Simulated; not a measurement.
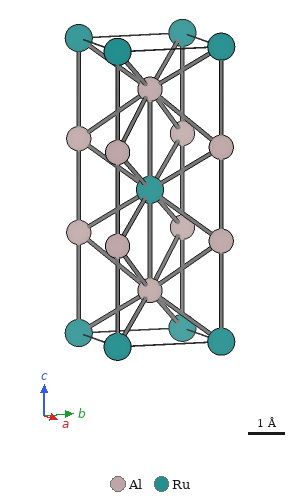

Phonons of crystalline Al$_{2}$Ru, space group I4/mmm (No. 139), at the zone centre. A ball-and-stick model of the conventional cell (2 times the calculation's cell), seen slightly off an axis. Lengths and directions refer to the drawn axes.

Method: DFT LDA, scalar-relativistic, plane waves, PAW.

Input file:
```yaml
crystal:
  lattice:
    - [-1.5509858979, 1.5509858979, 4.1709706809]
    - [1.5509858979, -1.5509858979, 4.1709706809]
    - [1.5509858979, 1.5509858979, -4.1709706809]
  atoms:
    - { symbol: Al, position: [0.6589200178, 0.6589200178, 0.0] }
    - { symbol: Al, position: [0.3410799822, 0.3410799822, 0.0] }
    - { symbol: Ru, position: [0.0, 0.0, 0.0] }
basis:
  ecutwfc: 420
kpoints:
  mp_grid: { grid: [18, 18, 18] }
hamiltonian:
  xc: lda
scf:
  occupations: { method: fermi_dirac, width: 0.15 }
output:
  eigenvalues: true
phonons:
  method: dfpt
  eigenvectors: true
```

Launched with:
```bash
dft run input.yaml --threads 1 --pin off --max-ram 3072MiB --backend cpu --events-out ev --progress --plain --runs-dir out
```

The frequencies depend somewhat on the k-mesh and the smearing.

Which optical modes does it have, at what frequencies, and is it stable there?

Answer. The calculation's cell holds 3 atoms, so there are 6 optical modes, in 4 levels. The optical modes span A₂u + E_u + E_g + A₁g. No level is unstable.

```tsv
level	symmetry	frequency (cm⁻¹)	activity
1	A₂u	254	infrared-active
2	E_u	265	infrared-active
3	E_g	333	Raman-active
4	A₁g	449	Raman-active
```

In this calculation the crystal has no gap, so free carriers would screen its infrared response.

The displacement patterns (one member of each degenerate set):

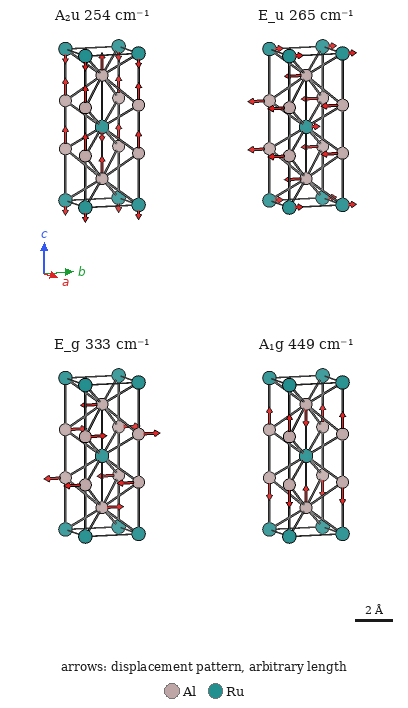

A run of the LDA phonon calculation behind this took 87 s of wall time on one thread of AMD EPYC 9R45 (Zen 5), with a peak memory of 1.7 GiB. The host was shared with other jobs. The program was a development build.
